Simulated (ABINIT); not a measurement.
# Sn$_{2}$Ir: positron calculation (part 2 of 2)

Continued. System: Sn$_{2}$Ir (3 atoms in the cell). Method: Kohn-Sham DFT of a periodic cell, PBEsol, JTH PAW PBE v2.0 sp, no spin polarisation (ABINIT 10.8.3); cutoff 435.38 eV, 5×5×5 k-mesh, Gaussian smearing of 0.2 eV. The structure derives from an entry of the Crystallography Open Database.

Geometry of the input (Å; fractional positions):
```
0.0000  3.1690  3.1690
3.1690  0.0000  3.1690
3.1690  3.1690  0.0000
Ir 0.0000  0.0000  0.0000
Sn 0.7500  0.7500  0.7500
Sn 0.2500  0.2500  0.2500
```

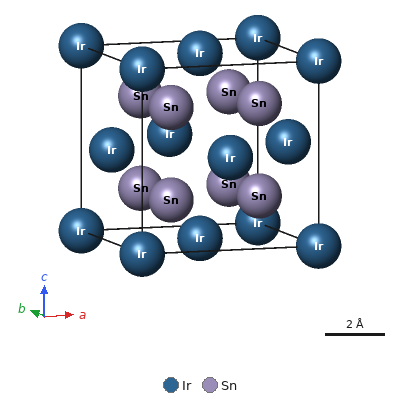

**Figure 1.** The structure as given in the input (spheres-only view of the cell 4 times as large as that of the calculation, set on its symmetry axes, seen slightly off an axis). An atom can appear more than once, as a periodic image.

**What the program printed, continued**
```
 ----iterations are completed or convergence reached----

 Mean square residual over all n,k,spin=   37.557E-07; max=  22.544E-05
 reduced coordinates (array xred) for    3 atoms
       0.000000000000      0.000000000000      0.000000000000
       0.750000000000      0.750000000000      0.750000000000
       0.250000000000      0.250000000000      0.250000000000
 rms dE/dt=  1.7656E-29; max dE/dt=  1.2622E-29; dE/dt below (all hartree)
    1       0.000000000000      0.000000000000      0.000000000000
    2       0.000000000000     -0.000000000000     -0.000000000000
    3      -0.000000000000      0.000000000000     -0.000000000000

 cartesian coordinates (angstrom) at end:
    1      0.00000000000000     0.00000000000000     0.00000000000000
    2      4.75349999674416     4.75349999674416     4.75349999674416
    3      1.58449999891472     1.58449999891472     1.58449999891472

 cartesian forces (hartree/bohr) at end:
    1     -0.00000000000000    -0.00000000000000    -0.00000000000000
    2      0.00000000000000    -0.00000000000000     0.00000000000000
    3     -0.00000000000000     0.00000000000000    -0.00000000000000
 frms,max,avg= 2.3886936E-30 3.6883944E-30   0.000E+00  0.000E+00  0.000E+00 h/b

 cartesian forces (eV/Angstrom) at end:
    1     -0.00000000000000    -0.00000000000000    -0.00000000000000
    2      0.00000000000000    -0.00000000000000     0.00000000000000
    3     -0.00000000000000     0.00000000000000    -0.00000000000000
 frms,max,avg= 1.2283156E-28 1.8966487E-28   0.000E+00  0.000E+00  0.000E+00 e/A
 length scales=  1.000000000000  1.000000000000  1.000000000000 bohr
              =  0.529177210544  0.529177210544  0.529177210544 angstroms
 Fermi (or HOMO) energy (hartree) =   0.18269   Average Vxc (hartree)=  -0.40604
 Eigenvalues (hartree) for nkpt=  10  k points:
 kpt#   1, nband= 16, wtk=  0.00800, kpt=  0.0000  0.0000  0.0000 (reduced coord)
  -1.59215   -1.59215   -1.59215   -0.24014    0.02456    0.02456    0.02456    0.10543
   0.10849    0.10849    0.32080    0.32080    0.32080    0.33349    0.33349    0.33350
      occupation numbers for kpt#   1
   2.00000    2.00000    2.00000    2.00000    2.00000    2.00000    2.00000    2.00000
   2.00000    2.00000    0.00000    0.00000    0.00000    0.00000    0.00000    0.00000
 prteigrs : prtvol=0 or 1, do not print more k-points.

--- !EnergyTerms
iteration_state     : {dtset: 1, }
comment             : Components of total free energy in Hartree
kinetic             :  1.21710354693159E+01
hartree             :  2.29237036199095E+01
xc                  : -1.21504486574031E+01
Ewald energy        : -5.86806278265336E+01
psp_core            :  4.88006839695459E+00
local_psp           : -6.71963622969884E+01
PAW spherical_terms :  1.36760635362910E+01
internal            : -8.43765677584541E+01
'-kT*entropy'       : -7.50732849429995E-04
total_energy        : -8.43773184913035E+01
total_energy_eV     : -2.29602380386702E+03
...

--- !EnergyTermsDC
iteration_state     : {dtset: 1, }
comment             : '"Double-counting" decomposition of free energy'
band_energy         : -8.87046685818336E+00
Ewald energy        : -5.86806278265336E+01
psp_core            :  4.88006839695459E+00
xc_dc               : -2.67885398080285E+01
PAW spherical_terms :  5.08299916714680E+00
internal            : -8.43765669286440E+01
'-kT*entropy'       : -7.50732849429995E-04
total_energy_dc     : -8.43773176614935E+01
total_energy_dc_eV  : -2.29602378128673E+03
...

--- !EnergyTermsWithPAWCore
iteration_state     : {dtset: 1, }
comment             : 'Components of total free energy, including PAW core contributions'
Total energy        : -3.01721948308950E+04
Total energy DC     : -3.01721948300652E+04
Total energy (eV)   : -8.21027247432475E+05
Total energy DC (eV): -8.21027247409894E+05
...

 Cartesian components of stress tensor (hartree/bohr^3)
  sigma(1 1)= -5.86382131E-05  sigma(3 2)=  0.00000000E+00
  sigma(2 2)= -5.86382131E-05  sigma(3 1)=  0.00000000E+00
  sigma(3 3)= -5.86382131E-05  sigma(2 1)=  0.00000000E+00

-Cartesian components of stress tensor (GPa)         [Pressure=  1.7252E+00 GPa]
- sigma(1 1)= -1.72519579E+00  sigma(3 2)=  0.00000000E+00
- sigma(2 2)= -1.72519579E+00  sigma(3 1)=  0.00000000E+00
- sigma(3 3)= -1.72519579E+00  sigma(2 1)=  0.00000000E+00

================================================================================
== DATASET  2 ==================================================================

--- !DatasetInfo
iteration_state: {dtset: 2, }
dimensions: {natom: 3, nkpt: 1, mband: 1, nsppol: 1, nspinor: 1, nspden: 1, mpw: 682, }
cutoff_energies: {ecut:  16.0, pawecutdg:  32.0, }
electrons: {nelect:   1.00000000E+00, charge:   0.00000000E+00, occopt:   2.00000000E+00, tsmear:   1.00000000E-02, }
meta: {optdriver: 0, ionmov: 0, optcell: 0, iscf: 17, paral_kgb: 0, }
...

 mkfilename : getden/=0, take file _DEN from output of DATASET   1.

 Real(R)+Recip(G) space primitive vectors, cartesian coordinates (Bohr,Bohr^-1):
 R(1)=  0.0000000  5.9885421  5.9885421  G(1)= -0.0834928  0.0834928  0.0834928
 R(2)=  5.9885421  0.0000000  5.9885421  G(2)=  0.0834928 -0.0834928  0.0834928
 R(3)=  5.9885421  5.9885421  0.0000000  G(3)=  0.0834928  0.0834928 -0.0834928
 Unit cell volume ucvol=  4.2952981E+02 bohr^3
 Angles (23,13,12)=  6.00000000E+01  6.00000000E+01  6.00000000E+01 degrees

 Coarse grid specifications (used for wave-functions):

 getcut: wavevector=  0.0000  0.0000  0.0000  ngfft=  32  32  32
         ecut(hartree)=     16.000   => boxcut(ratio)=   2.09840

 Fine grid specifications (used for densities):

 getcut: wavevector=  0.0000  0.0000  0.0000  ngfft=  45  45  45
         ecut(hartree)=     32.000   => boxcut(ratio)=   2.04022

--- Pseudopotential description ------------------------------------------------
- pspini: atom type   1  psp file is ./Ir.GGA_PBE-JTH.xml
 Pseudopotential format is: paw10
 basis_size (lnmax)=  6 (lmn_size= 18), orbitals=   0   0   1   1   2   2
 Spheres core radius: rc_sph= 2.51065676
 Shapefunction is SIN type: shapef(r)=[sin(pi*r/rshp)/(pi*r/rshp)]**2
 Radius for shape functions =  2.20407242
 Compensation charge density is not taken into account in XC energy/potential

- pspini: atom type   2  psp file is ./Sn.GGA_PBE-JTH_sp.xml
 Pseudopotential format is: paw10
 basis_size (lnmax)=  5 (lmn_size= 13), orbitals=   0   0   1   1   2
 Spheres core radius: rc_sph= 2.70161971
 Shapefunction is SIN type: shapef(r)=[sin(pi*r/rshp)/(pi*r/rshp)]**2
 Radius for shape functions =  2.11181860
 Compensation charge density is not taken into account in XC energy/potential

--------------------------------------------------------------------------------

================================================================================

--- !BeginCycle
iteration_state: {dtset: 2, }
solver: {iscf: 17, nstep: 80, nline: 10, wfoptalg: 10, }
tolerances: {toldfe: 1.00E-07, }
...

     iter   Etot(hartree)      deltaE(h)  residm     nres2
 ETOT  1  -84.386379571803    -8.439E+01 4.425E-01 1.007E+00
 ETOT  2  -84.715314971527    -3.289E-01 9.004E-03 2.519E-01
 ETOT  3  -84.715548068516    -2.331E-04 4.518E-06 8.386E-02
 ETOT  4  -84.715577734143    -2.967E-05 4.137E-10 2.452E-03
 ETOT  5  -84.715548120759     2.961E-05 1.615E-12 1.038E-04
 ETOT  6  -84.715548119979     7.801E-10 3.889E-16 1.447E-05
 ETOT  7  -84.715548120880    -9.013E-10 1.692E-19 4.823E-07

 At SCF step    7, etot is converged :
  for the second time, diff in etot=  9.013E-10 < toldfe=  1.000E-07

--- !ResultsGS
iteration_state: {dtset: 2, }
comment   : Summary of ground state results
lattice_vectors:
- [  0.0000000,   5.9885421,   5.9885421, ]
- [  5.9885421,   0.0000000,   5.9885421, ]
- [  5.9885421,   5.9885421,   0.0000000, ]
lattice_lengths: [   8.46908,    8.46908,    8.46908, ]
lattice_angles: [ 60.000,  60.000,  60.000, ] # degrees, (23, 13, 12)
lattice_volume:   4.2952981E+02
convergence: {deltae: -9.013E-10, res2:  4.823E-07, residm:  1.692E-19, diffor:  0.000E+00, }
etotal    :  -8.47155481E+01
entropy   :   0.00000000E+00
fermie    :  -3.38230459E-01
cartesian_stress_tensor: null
pressure_GPa: null
xred      :
- [  0.0000E+00,   0.0000E+00,   0.0000E+00, Ir]
- [  7.5000E-01,   7.5000E-01,   7.5000E-01, Sn]
- [  2.5000E-01,   2.5000E-01,   2.5000E-01, Sn]
cartesian_forces: null
force_length_stats: {min: null, max: null, mean: null, }
...

 Integrated electronic density in atomic spheres:
 ------------------------------------------------
 Atom  Sphere_radius  Integrated_density
    1        2.51066          0.02162160
    2        2.70162          0.07097166
    3        2.70162          0.07097166

--------------------------------------------------------------------------------
 Results for electron-positron annihilation:

 # Zero-positron density limit of Arponen and Pajanne fitted by Sterne & Kaiser
   Ref.: P.A. Sterne and J.H. Kaiser, Phys. Rev. B 43, 13892 (1991)
 # Enhancement factor of Sterne & Kaiser
   Ref.: P.A. Sterne and J.H. Kaiser, Phys. Rev. B 43, 13892 (1991)

 Positron lifetime                         (ps)   =  2.03436473E+02
 Positron lifetime with IPM for core elec. (ps)   =  2.10176926E+02
 Annihilation rate                         (ns-1) =  4.91553941E+00
 Annihilation rate with IPM for core elec. (ns-1) =  4.75789621E+00

 Annihilation rate core/valence decomposition:
   Core    contribution to ann.rate          (ns-1) =  7.09903947E-01
   Valence contribution to ann.rate          (ns-1) =  4.20563546E+00
   Core    contribution to ann.rate with IPM (ns-1) =  4.29024558E-01
   Valence contribution to ann.rate with IPM (ns-1) =  4.32887165E+00

 Annihilation rate PAW decomposition:
   Plane-wave contribution to ann.rate          (ns-1) =  5.10753439E+00
   Plane-wave valence contribution to ann.rate  (ns-1) =  4.23996961E+00
   On-site core contribution to ann.rate        (ns-1) = -1.57660833E-01
   On-site valence contribution to ann.rate     (ns-1) = -3.43341477E-02
   Plane-wave contribution to ann.rate with IPM (ns-1) =  4.77823221E+00
   Plane-wave core contrb. to ann.rate with IPM (ns-1) =  3.71981113E-01

      (*) IPM=Independent particle Model

================================================================================

 ----iterations are completed or convergence reached----

 Mean square residual over all n,k,spin=   16.921E-20; max=  16.921E-20
 reduced coordinates (array xred) for    3 atoms
       0.000000000000      0.000000000000      0.000000000000
       0.750000000000      0.750000000000      0.750000000000
       0.250000000000      0.250000000000      0.250000000000
 rms dE/dt=  0.0000E+00; max dE/dt=  0.0000E+00; dE/dt below (all hartree)
    1       0.000000000000      0.000000000000      0.000000000000
    2       0.000000000000      0.000000000000      0.000000000000
    3       0.000000000000      0.000000000000      0.000000000000

 cartesian coordinates (angstrom) at end:
    1      0.00000000000000     0.00000000000000     0.00000000000000
    2      4.75349999674416     4.75349999674416     4.75349999674416
    3      1.58449999891472     1.58449999891472     1.58449999891472
 length scales=  1.000000000000  1.000000000000  1.000000000000 bohr
              =  0.529177210544  0.529177210544  0.529177210544 angstroms
 Fermi (or HOMO) energy (hartree) =  -0.33823   Average Vxc (hartree)=  -0.34362
 Eigenvalues (hartree) for nkpt=   1  k points:
 kpt#   1, nband=  1, wtk=  1.00000, kpt=  0.0000  0.0000  0.0000 (reduced coord)
  -0.33823

--- !EnergyTerms
iteration_state     : {dtset: 2, }
comment             : Components of total free energy in Hartree
kinetic             :  2.08810656571419E-01
local_psp           : -8.86460461093603E-01
PAW spherical_terms : -2.54245694994360E-02
positronic          : -7.03074374021627E-01
electronic          : -8.43773176614935E+01
electron_positron_interaction:  3.64486993726815E-01
total_energy        : -8.47159050417883E+01
total_energy_eV     : -2.30523721326995E+03
...

--- !EnergyTermsDC
iteration_state     : {dtset: 2, }
comment             : '"Double-counting" decomposition of free energy'
band_energy         : -3.38230458728399E-01
PAW spherical_terms :  0.00000000000000E+00
electron_positron_dc: -3.64486994385150E-01
positronic          : -7.02717453113551E-01
electronic          : -8.43773176614935E+01
electron_positron_interaction:  3.64486993726815E-01
total_energy_dc     : -8.47155481208802E+01
total_energy_dc_eV  : -2.30522750095726E+03
...

== END DATASET(S) ==============================================================
================================================================================

 -outvars: echo values of variables after computation  --------
            acell      1.0000000000E+00  1.0000000000E+00  1.0000000000E+00 Bohr
           etotal1    -8.4377317661E+01
           etotal2    -8.4715548121E+01
            fcart1    -1.8734701919E-30 -0.0000000000E+00 -1.1677487203E-46
                       3.5713025533E-30 -3.6883944403E-30  1.5807404744E-30
                      -1.6978323614E-30  3.6883944403E-30 -1.5807404744E-30
            fcart2     9.9999999999E+99  9.9999999999E+99  9.9999999999E+99
                       9.9999999999E+99  9.9999999999E+99  9.9999999999E+99
                       9.9999999999E+99  9.9999999999E+99  9.9999999999E+99
            rprim      0.0000000000E+00  5.9885420889E+00  5.9885420889E+00
                       5.9885420889E+00  0.0000000000E+00  5.9885420889E+00
                       5.9885420889E+00  5.9885420889E+00  0.0000000000E+00
           strten1    -5.8638213108E-05 -5.8638213108E-05 -5.8638213108E-05
                       0.0000000000E+00  0.0000000000E+00  0.0000000000E+00
           strten2     9.9999999999E+99  9.9999999999E+99  9.9999999999E+99
                       9.9999999999E+99  9.9999999999E+99  9.9999999999E+99
           xangst      0.0000000000E+00  0.0000000000E+00  0.0000000000E+00
                       4.7534999967E+00  4.7534999967E+00  4.7534999967E+00
                       1.5844999989E+00  1.5844999989E+00  1.5844999989E+00
             xred      0.0000000000E+00  0.0000000000E+00  0.0000000000E+00
                       7.5000000000E-01  7.5000000000E-01  7.5000000000E-01
                       2.5000000000E-01  2.5000000000E-01  2.5000000000E-01
 Calculation completed.
```

Command: `abinit run.abi > log 2>&1`.
